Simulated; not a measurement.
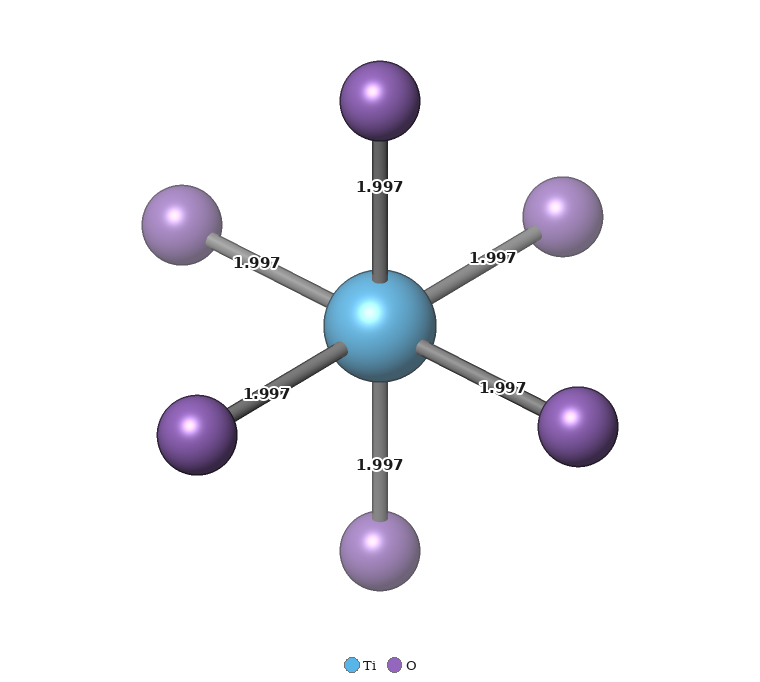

The surroundings of site Ti1 (at 0.000, 0.000, 0.000) in BaTiO3 (Pm-3m), with bond lengths in Å.

Source of the atomic positions: the end point of a relaxation with DFT, PAW plane waves, r2scan.

```yaml
crystal:
  lattice:
    - [3.99404, 0.00000, 0.00000]
    - [0.00000, 3.99404, 0.00000]
    - [0.00000, 0.00000, 3.99404]
  atoms:
    - { symbol: Ba, position: [0.50000, 0.50000, 0.50000] }
    - { symbol: Ti, position: [0.00000, 0.00000, 0.00000] }
    - { symbol: O, position: [0.50000, 0.00000, 0.00000] }
    - { symbol: O, position: [0.00000, 0.50000, 0.00000] }
    - { symbol: O, position: [0.00000, 0.00000, 0.50000] }
```

Bond valence s = exp((R0 − d)/b), R0 fitted to published crystal structures with b = 0.37 Å; R0 in Å: Ti4+–O 1.801.

Question: Calculate the bond-valence sum of Ti1 from the bonds drawn.

Answer: 6 × 0.589 = 3.53 v.u., against a formal valence of 4: underbonded (bonds long for this ion) by 0.47.

Further R0 (Å): Ba2+–O 2.279.

Question: And over the whole structure?

Answer:
```
site              x, y, z  formal valence  bond-valence sum  difference
 Ba1  0.500, 0.500, 0.500              +2              2.77        0.77
 Ti1  0.000, 0.000, 0.000              +4              3.55       -0.45
  O1  0.500, 0.000, 0.000              −2              2.11        0.11
```

These sums include all anions within 5 Å. The global instability index (root mean square of the differences over all atoms) is 0.41 v.u.: above 0.2, which by the usual rule of thumb marks a strained structure, or a parameter that doesn't suit the bond.

Cost: the run behind this (10 atoms in its input) needed 87 s of wall time on 2 threads of Arm Neoverse V1. The command was `dft run input.yaml --threads 2 --pin off --max-ram 4096MiB --backend cpu --events-out ev --progress --plain --runs-dir out`. The host was shared, and the program was a development build.
